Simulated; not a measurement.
Consider this structure.

```
CELL_PARAMETERS angstrom
5.47948 0.00000 0.00000
-2.73974 4.74537 0.00000
0.00000 0.00000 6.71096
ATOMIC_POSITIONS crystal
Te 0.00000 0.00000 0.00000
Pb 0.00000 0.00000 0.54470
Te 0.66667 0.33333 0.33333
Pb 0.66667 0.33333 0.87804
Te 0.33333 0.66667 0.66667
Pb 0.33333 0.66667 0.21137
```

**What does this file describe?**

Its composition is TePb. The structure has R3m (No. 160) symmetry and a rhombohedral (trigonal R) lattice. In the cell are 3 Te, 3 Pb, which makes 3 formula units. Numbers of contacts at bonding distance: Te 8 and Pb 8.

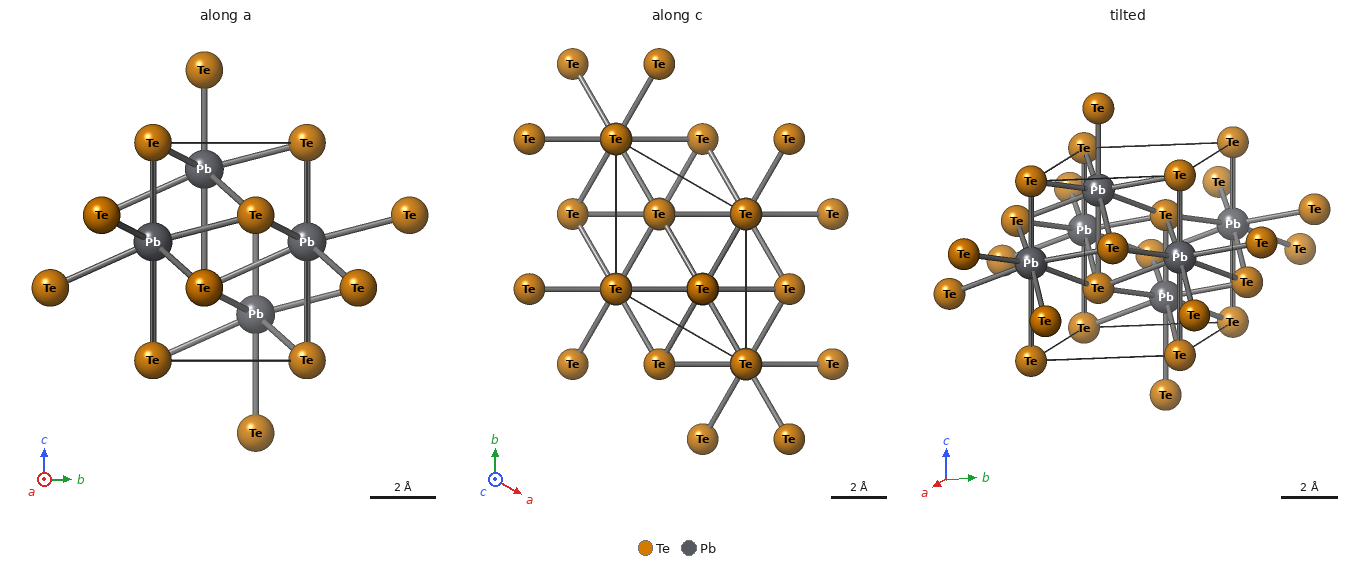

Ball-and-stick representation of a periodic structure, projected along the a axis, along the c axis and slightly off an axis. Lines trace the edges of the conventional unit cell. A few atoms beyond the faces are included.

Source of the structure: a structure listed in the Materials Project. The cell was then strained or its atoms displaced on purpose. It was run through an electronic-structure code as a DFT input.

Timing: the LDA single point behind this (2 atoms in its input) took 54 s of wall time on one thread (processor not recorded). The program was a development build.
